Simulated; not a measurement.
# SmMg$_{2}$Bi$_{2}$: what the fields show

```yaml
crystal:
  lattice:
    - [4.86969, 0.00000, 0.00000]
    - [-2.43484, -4.21727, 0.00000]
    - [0.00000, 0.00000, -7.40571]
  atoms:
    - { symbol: Bi, position: [0.32878, 0.66566, 0.75796] }
    - { symbol: Bi, position: [0.66906, 0.32728, 0.24211] }
    - { symbol: Sm, position: [0.00048, 0.00133, 0.99689] }
    - { symbol: Mg, position: [0.32640, 0.66875, 0.36395] }
    - { symbol: Mg, position: [0.67091, 0.32632, 0.64545] }
```

Space group P1; a structure from a database of computed crystals, not necessarily the ambient phase; changed on purpose from its base cell (atoms moved at random by about 0.05 A); the SCF solution may not be the lowest one; no Hubbard U on the f states and no spin–orbit coupling; the program warned that an open shell was started evenly filled; spin-polarised.

Method: Kohn-Sham DFT of a periodic cell, PBEsol, built-in PAW.

The density is the valence pseudo-density of a PAW calculation; it isn't the true density close to the nuclei.

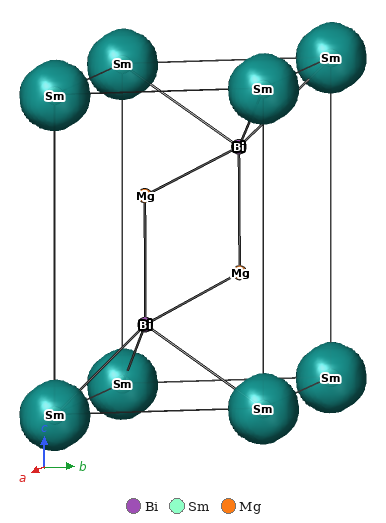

Figure 1. Isosurface of the spin density (up minus down) at +0.4 e/Å³ (teal), seen slightly off an axis. Sticks mark near contacts.

Where is the spin, and how is it ordered?

The largest spin moments sit on Sm: +5.8 μB in one cell of 5 atoms: parallel main moments, as the calculation's own cell holds one site of this kind. The cell of the calculation (5 atoms) carries 6.0 μB of net spin moment.

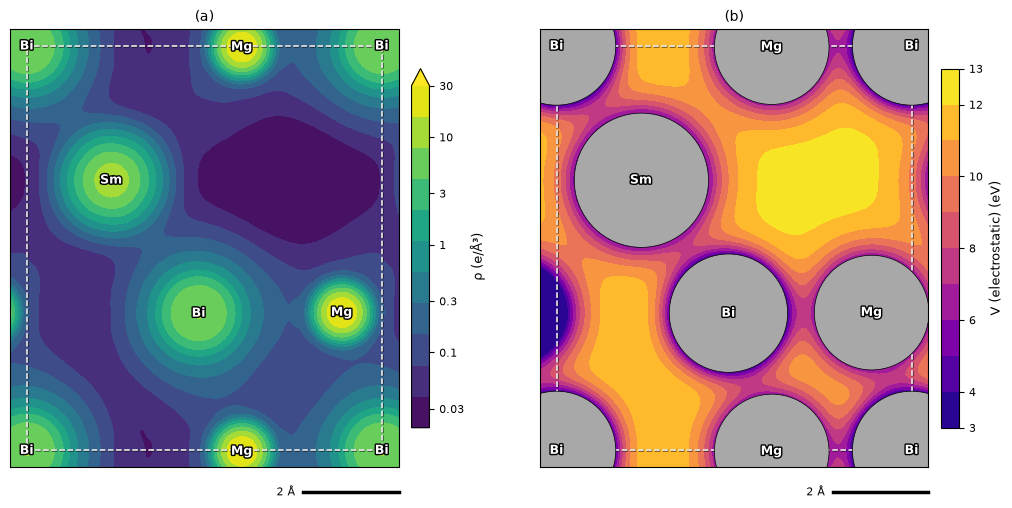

Figure 2. (a) valence electron density; (b) electrostatic potential energy of an electron on the (110) plane of the conventional cell. Grey discs cover the atomic cores in the potential map.

Interpret the plot.

Atoms in the plane: Bi, Sm and Mg. Mg–Bi (2.92 Å): ρ at the midpoint is about 0.25 e/Å³, with its minimum of 0.16 e/Å³ about 1.1 Å from Mg. Sm–Bi (3.31 Å): ρ at the midpoint is about 0.17 e/Å³. Mg–Bi (2.99 Å): ρ at the midpoint is about 0.23 e/Å³, with its minimum of 0.15 e/Å³ about 1.1 Å from Mg. Between the atoms the lowest density in this plane is 0.01 e/Å³. Outside the cores the potential energy rises away from the atoms and is highest about 2.9 Å from the nearest atoms; its zero is arbitrary.

Run time: a run of the PBEsol single point behind this (5 atoms in its input) took 2.8 min on one thread of Intel Xeon at 2.3 GHz, with a peak memory of 0.93 GiB. Command: `dft run input.yaml --threads 1 --pin off --max-ram 3584MiB --backend cpu --events-out ev --progress --plain --runs-dir out`. The host was shared, so the time is rough. The program was a development build.
